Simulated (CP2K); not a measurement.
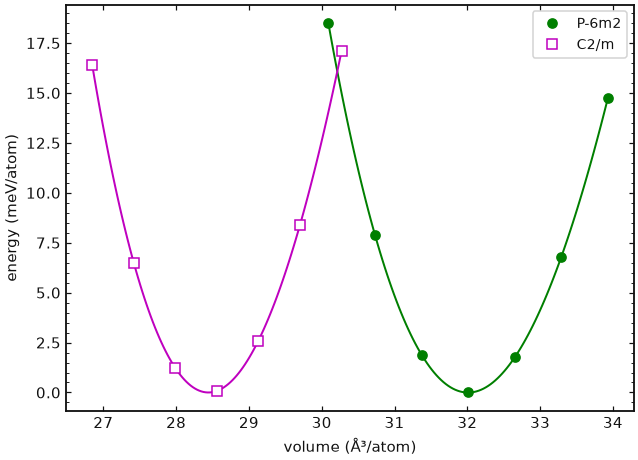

Caption: Energy against volume, with one curve for each structure, for InSe. Each energy curve has its own zero, so the curves don't rank the structures.

Settings that differ: P-6m2: k mesh 8×8×2; C2/m: k mesh 7×7×6.

The fitted equilibrium volumes, smallest first, are C2/m 28.443, P-6m2 32.011 Å³/atom. The fitted bulk moduli, smallest first, are P-6m2 45.8, C2/m 52.5 GPa.

Method: DFT in Gaussian orbitals with a plane-wave density, no spin polarisation; energies at scaled volumes of the given cell, shape and fractions fixed, counted from the fit's minimum, third-order Birch-Murnaghan fit (CP2K 2026.2). Level: PBEsol.

occupations Fermi–Dirac; smearing width 0.05 eV; potentials GTH PBE with UZH TZVP basis; density cutoff 6123 eV.

Limits of the calculation: the atomic fractions, and in a volume scan the shape, are frozen while scaling, which makes layered, chain and framework solids too stiff.

Timing: of two timed runs behind this (PBEsol equation of state; inputs of 4 to 8 atoms), the shorter took 4 min of wall time and the longer 4.7 min, on 3 threads of Arm Neoverse V2. The hosts were shared with other jobs.
